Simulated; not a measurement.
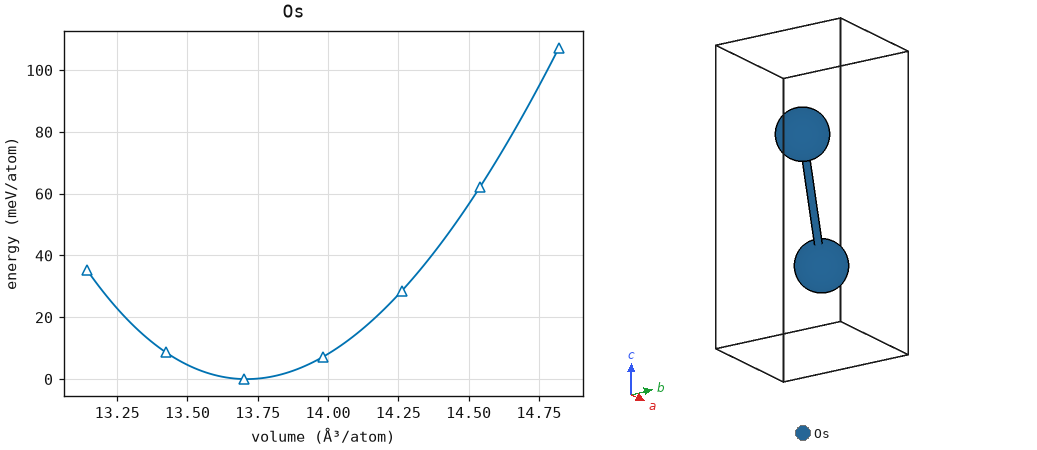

The plot gives the computed energy against volume for Os, space group P6_3/mmc (No. 194). The conventional cell is drawn beside the plot.

Starting cell:
```xyz
2
Lattice="2.7341 0.0000 0.0000 -1.3671 2.3678 0.0000 0.0000 0.0000 4.3197" Properties=species:S:1:pos:R:3 pbc="T T T"
Os    1.3671    0.7893    3.2398
Os    0.0000    1.5785    1.0799
```

Computed with an electronic-structure code: plane-wave DFT, spinors without magnetism; energies at scaled volumes of the given cell, shape and fractions fixed, counted from the fit's minimum, third-order Birch-Murnaghan fit. Level: LDA, spin-orbit coupling, no spin polarisation.

k mesh 11×11×6; occupations Fermi–Dirac; smearing width 0.05 eV; potentials built-in PAW; wave cutoff 420 eV; density cutoff 1680 eV.

From this curve and the settings, what does the calculation give for the pressure at the same points?

The pressure falls from 20.72 GPa at volume 13.14 Å³/atom to −28.66 GPa at 14.82 Å³/atom, and changes sign near 13.71 Å³/atom.

```tsv
volume (Å³/atom)	pressure (GPa)
13.14	20.72
13.42	9.88
13.70	0.24
13.98	-8.32
14.26	-15.93
14.54	-22.68
14.82	-28.66
```

Caveats: the atomic fractions, and in a volume scan the shape, are frozen while scaling, which makes layered, chain and framework solids too stiff.

Timing: the LDA equation of state with spin-orbit coupling behind this (2 atoms in its input) needed 27 s of wall time on 2 threads of Arm Neoverse V2. The host was shared, so the time is rough. The program was a development build.
